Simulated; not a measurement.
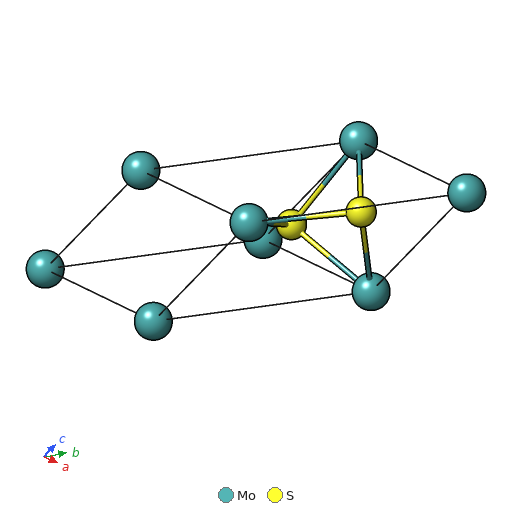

System: a slab cut from MoS₂ (slab content Mo₉S₁₈), space group R3m (No. 160). The picture shows the bulk cell.

The given structure:
```
CELL_PARAMETERS angstrom
1.57156 0.90734 6.28329
-1.57156 0.90734 6.28329
0.00000 -1.81468 6.28329
ATOMIC_POSITIONS crystal
Mo 0.00000 0.00000 0.00000
S 0.74931 0.74931 0.74931
S 0.58399 0.58399 0.58399
```

Computed with an electronic-structure code: spacing and rumpling of the atomic planes of a slab cut from the relaxed bulk cell along the Miller plane (conventional indices), bottom to top, after all atoms relax, plane waves with PAW datasets, Γ-centred k mesh. Level: PBEsol, no spin polarisation.

- space group in which the indices count: 160
- Miller index h: 0
- Miller index k: 2
- Miller index l: 1
- top plane: S
- bottom plane: Mo
- planes: 18
- surface cell: (1, 1)
- slab thickness as cut: 11.88 Å
- vacuum: 15 Å
- surface area: 39.6 Å²
- surface a: 3.143 Å
- surface b: 12.7 Å
- surface angle: 97.1 °
- slab atoms: 27
- wave cutoff: 420 eV
- k mesh: 9×2×1
- occupations: Gaussian
- smearing width: 0.05 eV
- boundary: dipole corrected

What does the calculation give for the spacing change of each pair of planes? The cases: 1–2; 2–3; 3–4; 4–5; 5–6; 6–7; 7–8; 8–9; 9–10; 10–11; 11–12; 12–13; 13–14; 14–15; 15–16; 16–17; 17–18.

The least value, −0.555 Å, is that of 16–17, and the largest, 0.279 Å, that of 2–3. In rising order: 16–17 (−0.555), 12–13 (−0.240), 8–9 (−0.173), 1–2 (−0.133), 3–4 (−0.133), 4–5 (−0.124), 9–10 (−0.011), 13–14 (−0.006), 5–6 (−0.003), 7–8 (0.007), 11–12 (0.018), 17–18 (0.153), 6–7 (0.157), 10–11 (0.196), 15–16 (0.235), 14–15 (0.256), 2–3 (0.279), in Å. The spacing to next, in Å, is 0.772 for 1–2, 0.731 for 2–3, 0.772 for 3–4, 0.329 for 4–5, 0.902 for 5–6, 0.610 for 6–7, 0.912 for 7–8, 0.279 for 8–9, 0.894 for 9–10, 0.649 for 10–11, 0.923 for 11–12, 0.212 for 12–13, 0.899 for 13–14, 0.708 for 14–15, 1.140 for 15–16, −0.102 for 16–17 and 1.058 for 17–18. The content of the two planes is Mo and S2 for 1–2, S2 and Mo for 2–3, Mo and S2 for 3–4, S2 and Mo for 4–5, Mo and S2 for 5–6, S2 and Mo for 6–7, Mo and S2 for 7–8, S2 and Mo for 8–9, Mo and S2 for 9–10, S2 and Mo for 10–11, Mo and S2 for 11–12, S2 and Mo for 12–13, Mo and S2 for 13–14, S2 and Mo for 14–15, Mo and S2 for 15–16, S2 and Mo for 16–17 and Mo and S2 for 17–18.

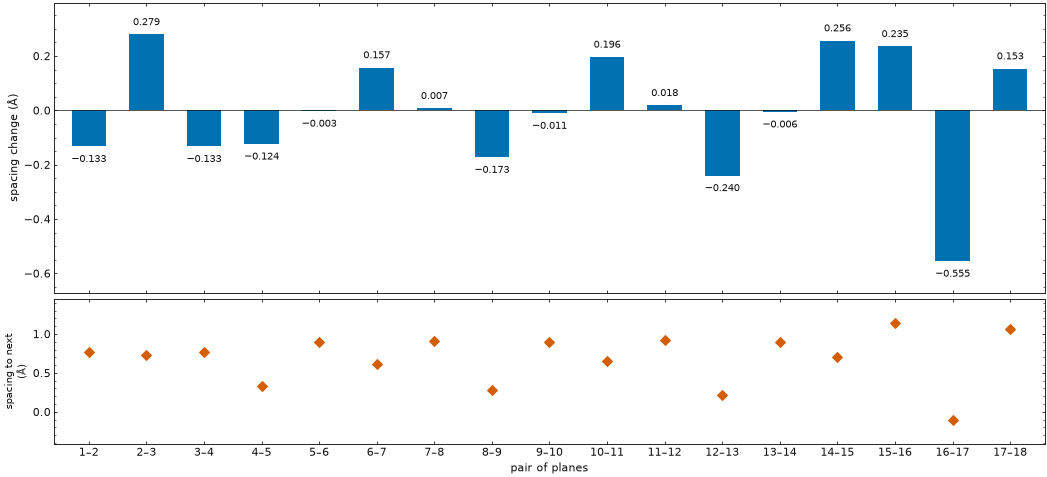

Keep in mind: k mesh lowers the symmetry; polar or open-shell cut of an insulator, not reconstructed; the slab's middle relaxes too; xc potential rough in thin density.

Wall times: PBEsol single point (2 runs, 3 to 27 atoms), 74 to 80 s each on 1 to 4 threads; PBEsol cell relaxation (3 atoms), 5.3 min on one thread; PBEsol relaxation (27 atoms), 15 min on 4 threads. They ran on AMD EPYC 7R43 (Zen 3) or Intel Xeon at 2.5 GHz (Skylake/Cascade Lake). Launch command of the longest: `dft run input.yaml --threads 4 --pin off --max-ram 10240MiB --backend cpu --events-out ev --progress --plain --runs-dir out`. The times give a sense of scale, and aren't a controlled comparison. The hosts were shared, and the program was a development build.
